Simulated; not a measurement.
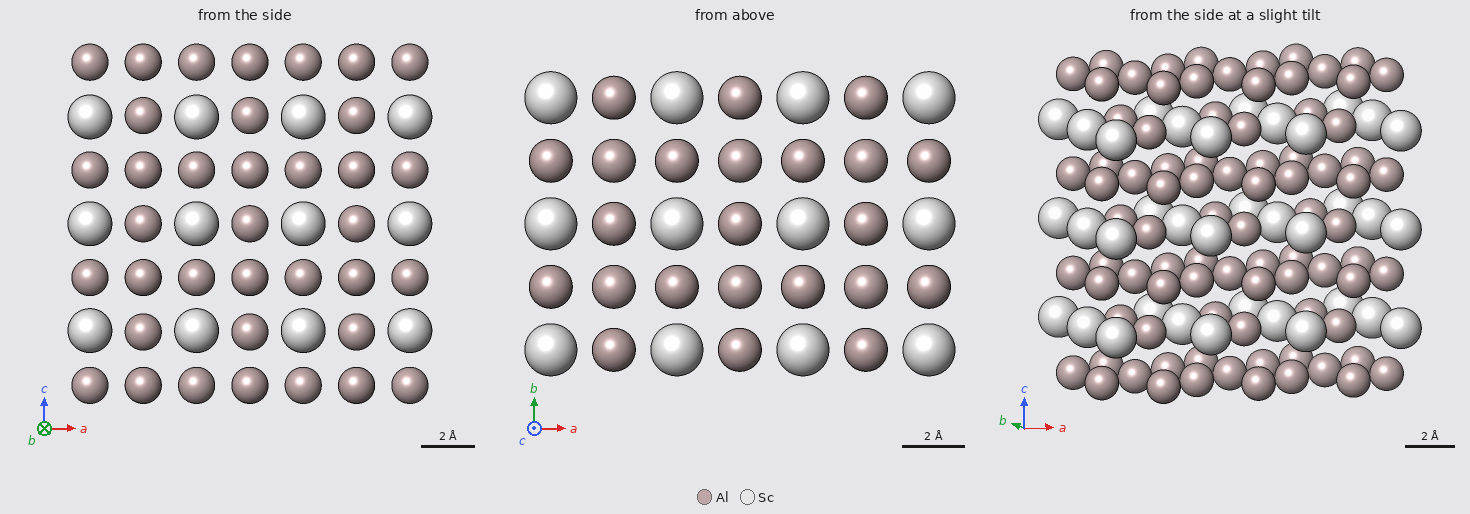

A spheres-only picture of a periodic slab, seen from the side, from above and from the side at a slight tilt. The surface normal points up in side views; the vacuum is left out. 3×2 cells are drawn in the plane, with atoms at the edges repeated.

The cell holds 3 Sc, 11 Al. The slab was cut from bulk ScAl3 (Pm-3m).

Question: Which elements lie outermost on each side?

Answer: The top face ends in Al, the bottom face in Al. The two faces are alike.

Question: What is the slab's thickness, atom centre to atom centre?

Answer: About 12 Å from the lowest to the highest atom.

Question: Go down through the slab and list the planes.

Answer: Seven planes: Al / ScAl / Al / ScAl / Al / ScAl / Al.

Question: Along which plane was the crystal cut?

Answer: (1 0 0).

The cell started as a structure based on an entry of the Materials Project, from which, or from its relaxed cell, a slab was cut. The atoms were relaxed in a fixed cell with DFT r2SCAN, scalar-relativistic, plane waves, PAW.

Timing: the r2SCAN relaxation behind this (14 atoms in its input) took 8.8 min of wall time on one thread of Intel Xeon at 2.7 GHz, with a peak memory of 1.4 GiB. The host was shared, so the time is rough. The program was a development build.
